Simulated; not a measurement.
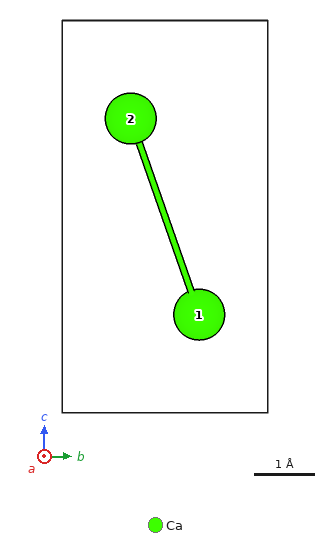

**Figure 1.** The structure as given in the input (ball-and-stick view of the cell of the calculation, along the a axis; atoms are numbered from 1 in the order of the input). An atom can appear more than once, as a periodic image. Near neighbours in the periodic cell (some may lie outside the picture): Ca has 12 Ca at 4.01 to 4.04 Å.

**Geometry relaxation, with input and output: Ca**

- system: Ca (P6₃/mmc, 2 atoms in the cell)
- method: DFT r2SCAN, scalar-relativistic, plane waves, PAW, no spin polarisation

The structure was made by swapping elements on the sites of another compound; it need not be a known phase. It belongs to a series of runs on one base structure; here: Sr -> Ca on all its sites, cell and atoms relaxed. Figures and captions count atoms from 1; the log counts them from 0 in places.

## The program's output
```
Engine: dft, aarch64-unknown-linux-gnu
Pseudopotentials: kind: paw
Pseudopotential: Ca, paw, valence charge 10, recommended cutoff 500 eV (meta_gga), Ca.paw
Functional definition: r2SCAN
  parameter k0 = 0.174
  parameter k1 = 0.065
  parameter a1 = 4.9479
  exchange = r2scan_x(k0 = k0, k1 = k1, a1 = a1)
  correlation = r2scan_c
Crystal: 2 atoms, lattice volume = 92.020 Å³
Basis set: ecut = 500 eV, 2311 PW (Γ), exchange–correlation on 120×120×200 points (64 copies of the dense FFT grid, shifted against one another)
Bands: 14, of which v1, the nominal top of the filled ones, is band 10 counted from 1 (9 counted from 0)
Symmetry: 24 space group operations
Space group: P63/mmc (ITA 194), of the structure as read, at distance tolerance 4.5e-5 Å
k-points: 76 of 864
Non-local potential: Ca, projectors of the file, l = 0: 3, l = 1: 2, l = 2: 2
PAW form: soft (Blöchl's): semilocal exchange-correlation on the pseudo side does not see the compensation charge
PAW frozen core: Ca, regenerated for the run's functional (the file was generated under x = pbe(κ = 0.804, μ = 0.2195149727645171), c = pbe(β = 0.06672455060314922))
PAW one-centre angular grid: Ca, 302 points (default); XC on 160 Gauss nodes
Initial density: superposition of atomic densities (neutral atoms: chi_scale 0, normalization atom), corrected by the library's trained network
Initial wavefunctions: pseudopotential atomic-orbital guess
Functional: x = r2scan, c = r2scan; τ floored in thin density (d = 2e-4 eV/Å³)
SCF iter   1: F=—  HF=-3643.300314 eV  |F-HF|=—  |Δ(HF+E_count)|=         —  Δρ=4.57e-3  dr2=2.39e-2  dr2_τ=1.94e-3  ethr=1.77e-3  ⟨swp⟩=7.3  Hψ=6993  notcnv=0
preconditioner: auto → Kerker (q_TF=auto, 2.116 Å⁻¹)  [metal: Δε(μ)=0.016 eV  Ē_g=2.780 eV  σ=0.100 eV  W_gap=0.09  n_scr=22 (ndim 8)  ℏωp=7.7 eV  f_vac=0.000  D(μ)=2.38/eV (n_scr^D=22)]
SCF iter   2: F=—  HF=-3643.326241 eV  |F-HF|=—  |Δ(HF+E_count)|=   2.59e-2  Δρ=2.46e-3  dr2=9.01e-3  dr2_τ=1.27e-4  ethr=1.20e-4  ⟨swp⟩=3.0  Hψ=2588  notcnv=0
SCF iter   3: F=—  HF=-3643.324638 eV  |F-HF|=—  |Δ(HF+E_count)|=   1.60e-3  Δρ=6.91e-4  dr2=1.01e-3  dr2_τ=3.14e-5  ethr=4.50e-5  ⟨swp⟩=3.0  Hψ=2008  notcnv=0
SCF iter   4: F=—  HF=-3643.324484 eV  |F-HF|=—  |Δ(HF+E_count)|=   1.54e-4  Δρ=1.27e-4  dr2=9.77e-6  dr2_τ=1.90e-6  ethr=5.03e-6  ⟨swp⟩=3.0  Hψ=1837  notcnv=0
SCF iter   5: F=—  HF=-3643.324491 eV  |F-HF|=—  |Δ(HF+E_count)|=   7.48e-6  Δρ=1.80e-5  dr2=2.84e-7  dr2_τ=5.02e-8  ethr=4.88e-8  ⟨swp⟩=2.0  Hψ=1841  notcnv=0
SCF iter   6: F=-3643.324492 eV  HF=-3643.324492 eV  |F-HF|=5.66e-9  |Δ(HF+E_count)|=   4.32e-7  Δρ=4.20e-6  dr2=1.81e-8  dr2_τ=1.20e-9  ethr=5.00e-10  ⟨swp⟩=6.1  Hψ=5347  notcnv=0
SCF 1 converged in 6 iterations: F = -3643.324492 eV  dr2 = 1.81e-8
  greatest PAW one-centre occupation: 0.995 electrons in one spin orbital (limit 2), on the Ca atom at site 1 (counted from 0), in its partial waves of l = 0
relax step   1: F+E_penalty+E_count = -3643.32449185 eV  Δ(F+E_penalty+E_count) = +0.000e0 eV  max|allowed force component| = 1.388e-17 eV/Å  Δτ_max = 0.0000 Å  P = -0.938 GPa  Ω = 92.020 Å³  (6 SCF iters, dr2 threshold 1.00e-7 eV, accepted)
Crystal: 2 atoms, lattice volume = 89.582 Å³
Basis set: ecut = 500 eV, 2273 PW (Γ), exchange–correlation on 120×120×200 points (64 copies of the dense FFT grid, shifted against one another)
Initial density: handed on by an earlier stage of this run
Initial wavefunctions: those handed on with the density
iter 1 solved again at ethr=7.99e-7 eV; its pass at ethr=3.10e-3 eV (dr2=1.60e-4 eV) is discarded
SCF iter   1: F=—  HF=-3643.316672 eV  |F-HF|=—  |Δ(HF+E_count)|=         —  Δρ=4.59e-4  dr2=1.64e-4  dr2_τ=9.69e-3  ethr=7.99e-7  ⟨swp⟩=2.8  Hψ=9090  notcnv=0
preconditioner: auto → Kerker (q_TF=auto, 2.125 Å⁻¹)  [metal: Δε(μ)=0.012 eV  Ē_g=2.727 eV  σ=0.100 eV  W_gap=0.06  n_scr=22 (ndim 8)  ℏωp=7.8 eV  f_vac=0.000  D(μ)=2.44/eV (n_scr^D=22)]
SCF iter   2: F=—  HF=-3643.336355 eV  |F-HF|=—  |Δ(HF+E_count)|=   1.97e-2  Δρ=2.24e-4  dr2=8.16e-5  dr2_τ=1.34e-5  ethr=7.99e-7  ⟨swp⟩=3.0  Hψ=2235  notcnv=0
SCF iter   3: F=—  HF=-3643.336351 eV  |F-HF|=—  |Δ(HF+E_count)|=   4.08e-6  Δρ=1.28e-4  dr2=2.58e-5  dr2_τ=7.61e-7  ethr=4.08e-7  ⟨swp⟩=2.4  Hψ=1655  notcnv=0
SCF iter   4: F=—  HF=-3643.336346 eV  |F-HF|=—  |Δ(HF+E_count)|=   4.53e-6  Δρ=5.65e-5  dr2=2.17e-6  dr2_τ=8.13e-7  ethr=1.29e-7  ⟨swp⟩=2.0  Hψ=1686  notcnv=0
SCF iter   5: F=—  HF=-3643.336347 eV  |F-HF|=—  |Δ(HF+E_count)|=   1.13e-6  Δρ=3.06e-5  dr2=6.23e-7  dr2_τ=2.23e-7  ethr=1.09e-8  ⟨swp⟩=2.5  Hψ=1604  notcnv=0
SCF iter   6: F=-3643.336348 eV  HF=-3643.336348 eV  |F-HF|=4.71e-8  |Δ(HF+E_count)|=   3.68e-7  Δρ=1.22e-5  dr2=9.68e-8  dr2_τ=3.59e-8  ethr=1.00e-9  ⟨swp⟩=5.1  Hψ=4852  notcnv=0
SCF 2 converged in 6 iterations: F = -3643.336348 eV  dr2 = 9.68e-8
relax step   2: F+E_penalty+E_count = -3643.33634779 eV  Δ(F+E_penalty+E_count) = -1.186e-2 eV  max|allowed force component| = 1.099e-17 eV/Å  Δτ_max = 0.0000 Å  P = -0.522 GPa  Ω = 89.582 Å³  energy of the carried Pulay correction = +1.932e-4 eV  (6 SCF iters, dr2 threshold 2.00e-7 eV, accepted)
Crystal: 2 atoms, lattice volume = 86.707 Å³
Basis set: ecut = 500 eV, 2201 PW (Γ), exchange–correlation on 120×120×200 points (64 copies of the dense FFT grid, shifted against one another)
iter 1 solved again at ethr=1.33e-6 eV; its pass at ethr=3.10e-3 eV (dr2=2.66e-4 eV) is discarded
SCF iter   1: F=—  HF=-3643.313045 eV  |F-HF|=—  |Δ(HF+E_count)|=         —  Δρ=5.83e-4  dr2=2.75e-4  dr2_τ=1.41e-2  ethr=1.33e-6  ⟨swp⟩=2.7  Hψ=8946  notcnv=0
preconditioner: auto → Kerker (q_TF=auto, 2.137 Å⁻¹)  [metal: Δε(μ)=0.013 eV  Ē_g=2.755 eV  σ=0.100 eV  W_gap=0.07  n_scr=22 (ndim 8)  ℏωp=8.0 eV  f_vac=0.000  D(μ)=2.39/eV (n_scr^D=22)]
SCF iter   2: F=—  HF=-3643.341134 eV  |F-HF|=—  |Δ(HF+E_count)|=   2.81e-2  Δρ=2.86e-4  dr2=1.30e-4  dr2_τ=1.98e-5  ethr=1.33e-6  ⟨swp⟩=2.8  Hψ=2222  notcnv=0
SCF iter   3: F=—  HF=-3643.341127 eV  |F-HF|=—  |Δ(HF+E_count)|=   6.42e-6  Δρ=1.59e-4  dr2=3.69e-5  dr2_τ=1.34e-6  ethr=6.49e-7  ⟨swp⟩=2.5  Hψ=1649  notcnv=0
SCF iter   4: F=—  HF=-3643.341122 eV  |F-HF|=—  |Δ(HF+E_count)|=   5.12e-6  Δρ=7.73e-5  dr2=4.07e-6  dr2_τ=1.50e-6  ethr=1.85e-7  ⟨swp⟩=2.3  Hψ=1677  notcnv=0
SCF iter   5: F=—  HF=-3643.341124 eV  |F-HF|=—  |Δ(HF+E_count)|=   2.11e-6  Δρ=4.04e-5  dr2=1.06e-6  dr2_τ=4.01e-7  ethr=2.03e-8  ⟨swp⟩=2.6  Hψ=1612  notcnv=0
SCF iter   6: F=-3643.341125 eV  HF=-3643.341125 eV  |F-HF|=5.26e-8  |Δ(HF+E_count)|=   7.47e-7  Δρ=1.24e-5  dr2=9.71e-8  dr2_τ=3.70e-8  ethr=1.00e-9  ⟨swp⟩=2.6  Hψ=4160  notcnv=0
SCF 3 converged in 6 iterations: F = -3643.341125 eV  dr2 = 9.71e-8
relax step   3: F+E_penalty+E_count = -3643.34112513 eV  Δ(F+E_penalty+E_count) = -4.777e-3 eV  max|allowed force component| = 1.735e-17 eV/Å  Δτ_max = 0.0000 Å  P = +0.035 GPa  Ω = 86.707 Å³  energy of the carried Pulay correction = +4.279e-4 eV  (6 SCF iters, dr2 threshold 2.00e-7 eV, accepted)
Basis set: ecut = 500 eV, 2201 PW (Γ), exchange–correlation on 120×120×192 points (64 copies of the dense FFT grid, shifted against one another)
Initial wavefunctions: pseudopotential atomic-orbital guess (no wavefunctions were taken with the density)
iter 1 solved again at ethr=4.22e-8 eV; its pass at ethr=3.10e-3 eV (dr2=8.44e-6 eV) is discarded
SCF iter   1: F=—  HF=-3643.340731 eV  |F-HF|=—  |Δ(HF+E_count)|=         —  Δρ=6.57e-5  dr2=2.84e-7  dr2_τ=1.46e-6  ethr=4.22e-8  ⟨swp⟩=3.1  Hψ=10313  notcnv=0
preconditioner: auto → Kerker (q_TF=auto, 2.137 Å⁻¹)  [metal: Δε(μ)=0.023 eV  Ē_g=2.751 eV  σ=0.100 eV  W_gap=0.13  n_scr=22 (ndim 8)  ℏωp=8.0 eV  f_vac=0.000  D(μ)=2.41/eV (n_scr^D=22)]
SCF iter   2: F=—  HF=-3643.340732 eV  |F-HF|=—  |Δ(HF+E_count)|=   9.54e-7  Δρ=3.43e-5  dr2=8.41e-8  dr2_τ=2.06e-7  ethr=1.42e-9  ⟨swp⟩=2.6  Hψ=1763  notcnv=0
SCF iter   3: F=—  HF=-3643.340732 eV  |F-HF|=—  |Δ(HF+E_count)|=   3.02e-7  Δρ=1.40e-6  dr2=1.25e-9  dr2_τ=1.42e-10  ethr=4.21e-10  ⟨swp⟩=2.0  Hψ=1834  notcnv=0
SCF iter   4: F=—  HF=-3643.340732 eV  |F-HF|=—  |Δ(HF+E_count)|=  5.42e-10  Δρ=5.31e-7  dr2=2.00e-10  dr2_τ=4.10e-11  ethr=6.26e-12  ⟨swp⟩=2.0  Hψ=1689  notcnv=0
SCF iter   5: F=-3643.340732 eV  HF=-3643.340732 eV  |F-HF|=5.46e-12  |Δ(HF+E_count)|=  6.05e-11  Δρ=1.46e-7  dr2=2.69e-11  dr2_τ=2.21e-12  ethr=1.00e-12  ⟨swp⟩=4.3  Hψ=3764  notcnv=0
SCF 4 converged in 5 iterations: F = -3643.340732 eV  dr2 = 2.69e-11
relax step   4: F+E_penalty+E_count = -3643.34073202 eV  Δ(F+E_penalty+E_count) = +3.931e-4 eV  max|allowed force component| = 1.850e-17 eV/Å  Δτ_max = 0.0000 Å  P = +0.033 GPa  Ω = 86.707 Å³  stress off target by 7.59e-2 GPa  SCF on the basis re-selected at this cell (its energy is not comparable with the rows above)  (5 SCF iters)
```

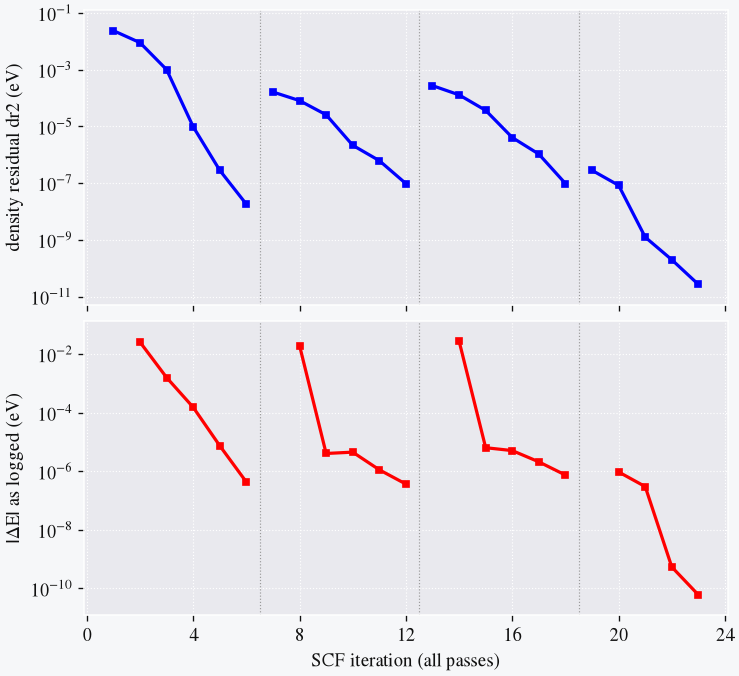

**Figure 2.** Convergence of the self-consistent field: density residual dr2 and size of the energy change against the SCF iteration. The dotted lines part the SCF passes of the relaxation: geometry steps, rejected trials and re-solves on a re-selected basis. The passes take 6, 6, 6 and 5 iterations.

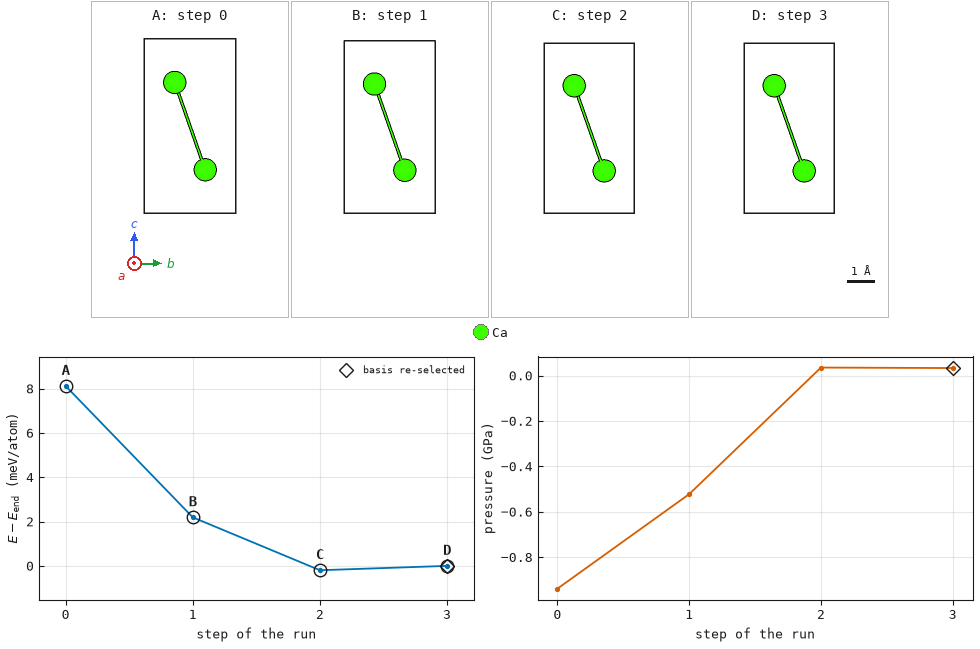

**Figure 3.** Frames of the relaxation (ball-and-stick view of the cell of the calculation, along the a axis) above the curves, on which the letters mark them (the first geometry is step 0 here and step 1 in the log).

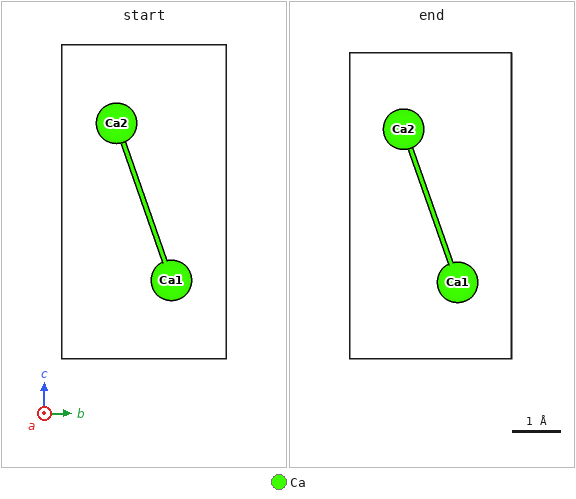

**Figure 4.** Before (left) and after (right) the relaxation, at one scale (ball-and-stick view of the cell of the calculation, along the a axis). The atoms keep their places relative to the cell (all moves are under 0.005 Å). Cell: a = b 4.006 → 3.939 Å (−1.7 %), c 6.621 → 6.454 Å (−2.5 %). Volume −5.8 %. Among the contacts that change: Ca1–Ca2 4.038 → 3.948 Å, Ca1–Ca1 4.006 → 3.939 Å. The space group stays P6_3/mmc (No. 194). The energy falls by 8.3 meV per atom in 2 geometry steps. All forces vanish by symmetry, so only the cell relaxes. The pressure goes from −0.94 to 0.03 GPa. A last SCF at the same geometry on a re-selected plane-wave basis shifts the energy by +0.2 meV per atom. (Atoms are counted from 1 in the order of the input.)

```
basis re-selected at this cell: Δ(F+E_penalty+E_count) = +3.931e-4 eV, ΔP = -0.002 GPa vs the last step (what re-selecting the basis moved, of the pressure what is left beyond the Pulay correction that the steps carried, after the strain that the cell walked since its last selection, with what the two solves' SCF thresholds leave and, on support functions, any second-order correction that the steps lacked; it is no measure of the basis error at this ecutwfc). The dense FFT grid was sized anew with the basis: this SCF ran on 30×30×48 points, the steps before it on 30×30×50, so part of this shift can come from that change (see relax.cell in the input reference). This SCF's stress stands 7.59e-2 GPa from its target on what of the cell is left free (relax.cell.stress_tol is 1.00e-1 GPa) and its largest allowed force component is 1.85e-17 eV/Å (relax.f_tol is 1.00e-2 eV/Å): within both
SCF converged after 5 iterations
Free energy (F): -3643.340732 eV
Harris-Foulkes:  -3643.340732 eV  (|F-HF|=5.46e-12)
Internal energy: -3643.328700 eV  (E = F + TS)
E sigma→0 (E₀):  -3643.334716 eV
Entropy (-TS):   -0.012032 eV (-6.016 meV/atom)
Fermi energy:    4.861301 eV
--- Per-component energies (eV) ---
  E_band       = -372.382013
  E_kinetic    = 549.704010
  E_local      = -1709.218575  (includes V_loc(G=0)·N_el)
  E_nonlocal   = 126.265629
  E_hartree    = 571.099819
  E_xc         = -269.547425
  E_vxc        = -382.200140  (∫ρ·V_xc dr)
  E_paw        = -1727.331648  (= ΣΔE_a)
  E_vpaw       = -122.289349  (= ΣTr[D̂ρ^β])
  E_aug_tail   = -0.000008  (compensation charges beyond the density's cutoff)
  E_vtau       = 23.156780  (kinetic-family band-sum trace: ∫τ·v_τ [+ j·A + Jᵃ·Aᵃ] dr)
  E_ewald      = -1183.859171
  E_core_change = -0.441331  (= ΣΔE_core)
  E_smearing   = -0.012032  (= −TS)
  E_closure    = 0.000000  (closes the sum)
  Σ components = -3643.340732   (vs F -3643.340732, Δ=0.00e0)
--- Forces (eV/Å), atoms counted from 1 ---
  atom   1  Ca     0.00000000     0.00000000    -0.00000000
  atom   2  Ca    -0.00000000    -0.00000000     0.00000000
  max |Σ_I F_I| component: 4.63e-18 eV/Å
--- Stress (GPa, compression-positive) ---
        0.011967      -0.000000      -0.000000
       -0.000000       0.011967       0.000000
       -0.000000       0.000000       0.075945
  P = ⅓ Tr σ = 0.0333 GPa (0.333 kbar)
--- Band table (eV; the first three rows and the last of 76) ---
  k-point 0: bands = ["-39.0599", "-39.0474", "-19.2126", "-19.1073", "-19.1073", "-19.0895", "-19.0895", "-19.0815", "0.5407", "3.8316", "4.4595", "7.4154", "7.4261", "7.4261"]
  k-point 1: bands = ["-39.0591", "-39.0483", "-19.2040", "-19.1061", "-19.1061", "-19.0907", "-19.0907", "-19.0905", "0.6629", "3.1847", "5.0554", "7.2904", "7.3939", "7.3939"]
  k-point 2: bands = ["-39.0568", "-39.0506", "-19.1803", "-19.1148", "-19.1029", "-19.1029", "-19.0940", "-19.0940", "1.0221", "2.3397", "5.7829", "6.9388", "7.3693", "7.3693"]
  k-point 75: bands = ["-39.0441", "-39.0441", "-19.1922", "-19.1922", "-19.1689", "-19.1689", "-19.1087", "-19.1087", "4.9774", "4.9774", "5.1952", "5.1952", "5.4872", "5.4872"]
--- Relaxed structure (3 steps of the walk, 3 accepted, 1 SCFs on fresh bases) ---
  F+E_penalty+E_count = -3643.34073202 eV   max|allowed force component| = 1.850e-17 eV/Å   (the final SCF, on the basis selected at the relaxed cell)
  cell:  # Å, volume = 86.7066 Å³
    - [3.9385512638849276, -2.8380981597459568e-11, -3.4179211933877173e-34]
    - [-1.969275631917885, 3.4108854486458458, 9.689589512694486e-35]
    - [-5.648806811229056e-34, -3.2951373065502826e-34, 6.454292740956833]
  atoms:
    - { symbol: Ca, position: [0.3333333333333333, 0.6666666666666667, 0.25000000000000006] }
    - { symbol: Ca, position: [0.6666666666666667, 0.33333333333333337, 0.7500000000000001] }
```

## Trajectory as extended XYZ (Å, eV, eV/Å), 4 frames, from step=1 to step=4
```
2
Lattice="4.0061 0.0000 0.0000 -2.0030 3.4694 0.0000 0.0000 0.0000 6.6208" Properties=species:S:1:pos:R:3:forces:R:3 step=1 energy=-3643.32449 pressure_GPa=-0.94
Ca    0.0000    2.3129    1.6552    0.0000   0.0000   0.0000
Ca    2.0030    1.1565    4.9656    0.0000   0.0000   0.0000
2
Lattice="3.9770 0.0000 0.0000 -1.9885 3.4441 0.0000 0.0000 0.0000 6.5402" Properties=species:S:1:pos:R:3:forces:R:3 step=2 energy=-3643.33635 pressure_GPa=-0.52
Ca    0.0000    2.2961    1.6350    0.0000   0.0000   0.0000
Ca    1.9885    1.1480    4.9051    0.0000   0.0000   0.0000
2
Lattice="3.9386 0.0000 0.0000 -1.9693 3.4109 0.0000 0.0000 0.0000 6.4543" Properties=species:S:1:pos:R:3:forces:R:3 step=3 energy=-3643.34112 pressure_GPa=0.04
Ca    0.0000    2.2739    1.6136    0.0000   0.0000   0.0000
Ca    1.9693    1.1370    4.8407    0.0000   0.0000   0.0000
2
Lattice="3.9386 0.0000 0.0000 -1.9693 3.4109 0.0000 0.0000 0.0000 6.4543" Properties=species:S:1:pos:R:3:forces:R:3 step=4 energy=-3643.34073 pressure_GPa=0.03
Ca    0.0000    2.2739    1.6136    0.0000   0.0000   0.0000
Ca    1.9693    1.1370    4.8407    0.0000   0.0000   0.0000
```

This output came from the following input.

## The input
```yaml
crystal:
  lattice:
    - [4.0060724375, 0.0, 0.0]
    - [-2.0030362187, 3.4693605002, 0.0]
    - [0.0, 0.0, 6.6208458272]
  atoms:
    - { symbol: Ca, position: [0.3333333333, 0.6666666667, 0.25] }
    - { symbol: Ca, position: [0.6666666667, 0.3333333333, 0.75] }
basis:
  ecutwfc: 500
kpoints:
  mp_grid: { grid: [12, 12, 6] }
hamiltonian:
  xc: r2scan
scf:
  occupations: { method: gaussian, width: 0.1 }
output:
  forces: true
  stress: true
  eigenvalues: true
relax:
  adjacent_minimum: "off"
  f_tol: 0.01
  max_steps: 60
  cell: { stress_tol: 0.1 }
```

Command:
```bash
dft run input.yaml --threads 1 --pin off --max-ram 2560MiB --backend cpu --events-out ev --progress --plain --runs-dir out
```

## Key numbers

| quantity | value |
| --- | --- |
| outcome | converged |
| space group (tolerance 0.01 Å) | P6₃/mmc (194) |
| electrons treated | 20 |
| free energy | −3643.3407 eV |
| Fermi energy | 4.861 eV |
| gap on the k-point mesh | none (metallic) |
| pressure | 0.03 GPa |
| final volume | 86.71 Å³ |
| largest force (length of the vector) at the end | under 0.001 eV/Å |
| final cell | a = 3.939 Å, b = 3.939 Å, c = 6.454 Å, α = 90.00°, β = 90.00°, γ = 120.00° |
| hardware | 1 thread of Arm Neoverse V1, 24 GiB of memory available, shared host |
| wall time | 61 s |
| peak memory | 0.62 GiB |
